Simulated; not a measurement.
**Run report: Ga12H2CN12F2, single-point calculation (part 2 of 2)**

Ga12H2CN12F2 (slab, 29 atoms in the cell); DFT PBE+D3(BJ), scalar-relativistic, plane waves, PAW, no spin polarisation; cutoff 420 eV, 3×3×1 k-mesh, Gaussian smearing of 0.05 eV. The structure derives from an entry of the Crystallography Open Database. It belongs to a series of runs on one base structure; here: the whole at its places in the relaxed adsorbed structure.

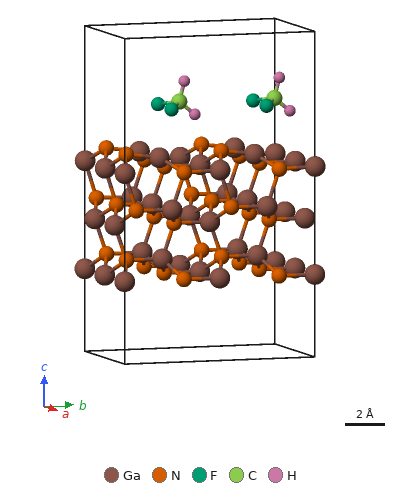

The structure (ball-and-stick view of the 1 × 2 repeat of the cell, with the vacuum cut short, seen slightly off an axis). An atom can appear more than once, as a periodic image.

Log, continued
```
--- Per-component energies (eV) ---
  E_band       = -2366.466786
  E_kinetic    = 3474.220610
  E_local      = -304472.399801  (includes V_loc(G=0)·N_el)
  E_nonlocal   = 5863.965199
  E_hartree    = 150006.638809
  E_xc         = -1762.644753
  E_vxc        = -1884.490727  (∫ρ·V_xc dr)
  E_paw        = -25936.168172  (= ΣΔE_a)
  E_vpaw       = -5374.199005  (= ΣTr[D̂ρ^β])
  E_aug_tail   = 0.001755  (compensation charges beyond the density's cutoff)
  E_efield     = 0.004324  (sawtooth field / dipole correction)
  E_vefield    = 13.153572  (∫n·V_field dr)
  E_ewald      = 120919.979614
  E_disp       = -4.825816  (pairwise vdW)
  E_smearing   = -0.000000  (= −TS)
  E_closure    = -0.000000  (closes the sum)
  Σ components = -51911.228231   (vs F -51911.228231, Δ=0.00e0)
--- Forces (eV/Å), atoms counted from 1 ---
  atom   1  Ga    -0.00009615    -2.00759791     1.47900895
  atom   2  Ga     0.00009477    -2.00937948     1.47734036
  atom   3  N      0.00011218     0.67991768     0.36953083
  atom   4  N     -0.00002704     0.68198442     0.36457773
  atom   5  Ga     0.01015946     1.09350762    -1.61253510
  atom   6  Ga    -0.00994994     1.09363226    -1.61196931
  atom   7  N      0.00708168     0.51052649    -1.18161805
  atom   8  N     -0.00706018     0.51057641    -1.18200321
  atom   9  Ga     0.10347891    -0.35459489     0.35732574
  atom  10  Ga    -0.10361845    -0.35493137     0.35658399
  atom  11  N      0.04326976     0.07733916     0.59224919
  atom  12  N     -0.04009536     0.07717690     0.59216492
  atom  13  Ga    -0.00146032     0.00003948     0.00064104
  atom  14  Ga     0.00089437     0.00003802     0.00075634
  atom  15  N      0.00036268    -0.00040943     0.00019564
  atom  16  N      0.00009870    -0.00044671     0.00046413
  atom  17  Ga     0.00043537    -0.00016328    -0.00075948
  atom  18  Ga    -0.00058193    -0.00039715     0.00017647
  atom  19  N     -0.00005677    -0.00028154    -0.00102820
  atom  20  N      0.00023664    -0.00052128    -0.00056362
  atom  21  Ga    -0.00062569     0.00131821    -0.00197410
  atom  22  Ga    -0.00059292     0.00235396    -0.00138746
  atom  23  N      0.00021137     0.00055145    -0.00016527
  atom  24  N      0.00050981    -0.00029084    -0.00002018
  atom  25  F     -0.01587236     0.00467967     0.00482689
  atom  26  C     -0.00839703     0.00505294     0.02332068
  atom  27  F      0.01554743     0.00127167     0.00370490
  atom  28  H      0.00335957    -0.00026053    -0.00395478
  atom  29  H      0.00259411    -0.01066668    -0.02487980
  max |Σ_I F_I| component: 2.53e-5 eV/Å
--- Band table (eV; the first three rows and the last of 5) ---
  k-point 0: bands = ["-26.9503", "-25.5747", "-15.9130", "-15.5982", "-15.3890", "-15.3275", "-15.2717", "-15.0565", "-15.0404", "-14.9213", "-14.8647", "-14.7707", "-14.3195", "-14.2421", "-13.9431", "-13.9346", "-13.9164", "-13.9101", "-13.9031", "-13.8916", "-13.8616", "-13.8490", "-13.7952", "-13.7801", "-13.7774", "-13.7759", "-13.7514", "-13.7339", "-13.5916", "-13.5884", "-13.5875", "-13.5846", "-13.5211", "-13.5054", "-13.4804", "-13.4747", "-13.4714", "-13.4164", "-13.4109", "-13.3861", "-13.3834", "-13.3803", "-13.3754", "-13.3622", "-13.3245", "-13.3146", "-13.3007", "-13.2639", "-13.2169", "-13.1803", "-13.0449", "-13.0381", "-13.0346", "-12.9904", "-12.9789", "-12.9734", "-12.9314", "-12.9236", "-12.8807", "-12.8658", "-12.8131", "-12.7776", "-12.7418", "-12.6934", "-12.6871", "-12.2317", "-12.2033", "-12.1509", "-11.7835", "-11.4888", "-11.4674", "-11.3872", "-11.2099", "-11.0387", "-10.9424", "-8.9959", "-8.8129", "-8.6855", "-6.8362", "-6.1923", "-6.1111", "-6.0574", "-6.0379", "-5.8811", "-5.6111", "-5.5598", "-5.5578", "-5.1495", "-4.9249", "-4.5557", "-4.4634", "-4.3572", "-4.3309", "-4.1132", "-3.7485", "-3.5890", "-3.4489", "-3.4388", "-2.8173", "-2.6442", "-2.5000", "-2.2669", "-2.2525", "-2.1330", "-2.0684", "-1.4345", "-1.4101", "-1.4045", "-1.3965", "-0.9871", "-0.7708", "-0.5509", "-0.4041", "-0.3082", "-0.1286", "-0.0337", "0.1507", "0.4142", "1.1591", "2.3649", "2.4692", "3.6890", "3.8900", "4.1787", "4.7494", "4.8561", "5.0525", "5.2644", "5.3384", "5.5927", "5.6174", "5.7648", "5.8632", "5.9233", "5.9410", "6.0581", "6.1212", "6.2488", "6.3198", "6.5018", "6.6460", "6.9554", "6.9915", "7.4609", "7.5438", "7.8310", "7.9065"]
  k-point 1: bands = ["-26.9500", "-25.5746", "-15.7149", "-15.4997", "-15.3596", "-15.2795", "-15.2329", "-15.0753", "-15.0421", "-14.8963", "-14.8451", "-14.7499", "-14.2513", "-14.2047", "-13.9439", "-13.9283", "-13.9192", "-13.9153", "-13.9080", "-13.8798", "-13.8718", "-13.8590", "-13.7955", "-13.7819", "-13.7726", "-13.7696", "-13.7541", "-13.7306", "-13.5775", "-13.5725", "-13.5628", "-13.5563", "-13.5377", "-13.5246", "-13.5173", "-13.4818", "-13.4793", "-13.4172", "-13.4125", "-13.3933", "-13.3897", "-13.3742", "-13.3678", "-13.3643", "-13.3184", "-13.3014", "-13.2845", "-13.2675", "-13.1698", "-13.1249", "-13.0509", "-13.0462", "-13.0293", "-13.0162", "-12.9739", "-12.9537", "-12.9265", "-12.8863", "-12.8708", "-12.8551", "-12.8164", "-12.7813", "-12.7454", "-12.6943", "-12.6890", "-12.5278", "-12.1913", "-12.1309", "-12.0462", "-11.8808", "-11.6795", "-11.6482", "-11.4268", "-11.2452", "-10.9233", "-9.0025", "-8.8132", "-8.7078", "-6.5671", "-6.4607", "-6.2892", "-6.1598", "-6.1382", "-5.7877", "-5.6678", "-5.6473", "-5.4008", "-5.3019", "-5.1835", "-5.1492", "-4.8259", "-3.8847", "-3.3470", "-3.2480", "-3.0774", "-2.9184", "-2.7693", "-2.7170", "-2.7037", "-2.2990", "-2.2759", "-2.1564", "-2.0643", "-1.8691", "-1.8519", "-1.6510", "-1.5395", "-1.4508", "-1.3097", "-1.2659", "-1.1247", "-1.0135", "-0.4925", "-0.4312", "-0.3322", "0.0903", "0.1688", "0.1824", "1.8570", "2.2452", "3.1977", "3.4471", "4.2059", "4.3694", "4.5761", "4.7239", "4.8560", "4.8850", "5.1015", "5.3783", "5.4734", "5.6000", "5.6407", "5.7046", "5.9369", "5.9742", "6.2669", "6.3430", "6.4729", "6.7707", "7.0786", "7.1447", "7.3472", "7.4407", "7.5222", "7.5731", "7.6006"]
  k-point 2: bands = ["-26.9498", "-25.5756", "-15.7632", "-15.5095", "-15.4947", "-15.3720", "-15.2116", "-15.1033", "-15.0146", "-14.9317", "-14.8423", "-14.7950", "-14.2931", "-14.2549", "-13.9605", "-13.9549", "-13.9506", "-13.9341", "-13.8747", "-13.8342", "-13.8317", "-13.8275", "-13.8191", "-13.7930", "-13.7918", "-13.7749", "-13.7102", "-13.6803", "-13.6195", "-13.5984", "-13.5905", "-13.5445", "-13.5149", "-13.4973", "-13.4908", "-13.4759", "-13.4592", "-13.4413", "-13.4175", "-13.4023", "-13.4009", "-13.3592", "-13.3568", "-13.3357", "-13.3336", "-13.3051", "-13.3033", "-13.2736", "-13.2679", "-13.1634", "-13.1329", "-13.0597", "-13.0466", "-13.0155", "-12.9852", "-12.9506", "-12.9456", "-12.9029", "-12.8897", "-12.8822", "-12.7911", "-12.7764", "-12.7489", "-12.7293", "-12.7086", "-12.6860", "-12.4200", "-12.0634", "-11.6918", "-11.6481", "-11.3867", "-11.2597", "-11.1319", "-10.9447", "-10.8894", "-9.0087", "-8.8059", "-8.6675", "-6.5665", "-6.0258", "-5.9589", "-5.9158", "-5.8097", "-5.6740", "-5.5450", "-5.5108", "-5.1773", "-5.0409", "-4.8443", "-4.5585", "-4.4151", "-4.3064", "-4.2694", "-3.8511", "-3.7905", "-3.6944", "-3.5823", "-3.3851", "-3.1820", "-2.9699", "-2.8305", "-2.6570", "-2.4566", "-2.2373", "-1.9151", "-1.7257", "-1.6782", "-1.5728", "-1.3312", "-1.2219", "-0.9871", "-0.9527", "-0.5819", "-0.5423", "-0.4048", "-0.2466", "0.0315", "0.1875", "1.7614", "2.1851", "2.9957", "3.6519", "4.2449", "4.5043", "4.8861", "5.1154", "5.2648", "5.4680", "5.5057", "5.6590", "5.8187", "5.9547", "6.1457", "6.3021", "6.3560", "6.4429", "6.5722", "6.6055", "6.7200", "6.7806", "6.8584", "6.9153", "6.9819", "7.1362", "7.4950", "7.6338", "7.6700"]
  k-point 4: bands = ["-26.9495", "-25.5754", "-15.6045", "-15.4281", "-15.4242", "-15.3176", "-15.1758", "-15.0797", "-15.0320", "-14.9169", "-14.8191", "-14.7705", "-14.2342", "-14.2119", "-13.9608", "-13.9527", "-13.9481", "-13.9346", "-13.8851", "-13.8407", "-13.8357", "-13.8301", "-13.8214", "-13.7990", "-13.7902", "-13.7753", "-13.7044", "-13.6771", "-13.6083", "-13.5857", "-13.5828", "-13.5504", "-13.5157", "-13.5081", "-13.4970", "-13.4701", "-13.4473", "-13.4442", "-13.4293", "-13.4140", "-13.3967", "-13.3673", "-13.3618", "-13.3334", "-13.3305", "-13.3204", "-13.3016", "-13.2317", "-13.2108", "-13.1139", "-13.0982", "-13.0612", "-13.0364", "-13.0057", "-12.9771", "-12.9464", "-12.9394", "-12.8989", "-12.8952", "-12.8622", "-12.7653", "-12.7417", "-12.7271", "-12.7155", "-12.6690", "-12.6313", "-12.3649", "-12.2952", "-12.0669", "-11.9170", "-11.7748", "-11.6932", "-11.3288", "-11.2800", "-11.0387", "-9.0120", "-8.8074", "-8.6904", "-6.1902", "-6.0388", "-5.9892", "-5.8805", "-5.6694", "-5.5399", "-5.4082", "-5.3904", "-5.2514", "-5.1745", "-5.1074", "-4.8885", "-4.4974", "-4.0882", "-3.8671", "-3.7311", "-3.2313", "-3.1496", "-3.1157", "-3.0637", "-2.7606", "-2.5866", "-2.5063", "-2.3400", "-2.2984", "-2.2721", "-1.9982", "-1.9144", "-1.5802", "-1.4465", "-1.3595", "-1.2066", "-1.2020", "-1.1327", "-0.9740", "-0.6422", "-0.4059", "-0.2526", "0.1604", "0.1671", "2.0126", "2.1843", "3.4824", "3.7003", "4.6353", "4.6689", "4.7571", "5.1865", "5.2683", "5.4415", "5.5113", "5.7637", "5.8141", "5.8727", "5.9845", "6.0781", "6.1618", "6.5339", "6.6053", "6.6816", "6.7571", "6.8476", "7.0375", "7.0977", "7.1894", "7.2822", "7.3385", "7.3884", "7.5337"]
```

Summary

- outcome: converged
- electrons treated: 236
- free energy: −51911.2282 eV
- vacuum level above the Fermi level, top face: 3.59 eV
- vacuum level above the Fermi level, bottom face: 4.70 eV
- Fermi energy: 0.787 eV
- gap on the k-point mesh: 0.74 eV
- work function (upper face): 3.59 eV
- largest force (length of the vector): 2.494 eV/Å
- hardware: 4 threads of Intel Xeon @ 2.70GHz, 189 GiB of memory available, shared host
- wall time: 43 s (CPU time 2.6 min)
- peak memory: 2.6 GiB
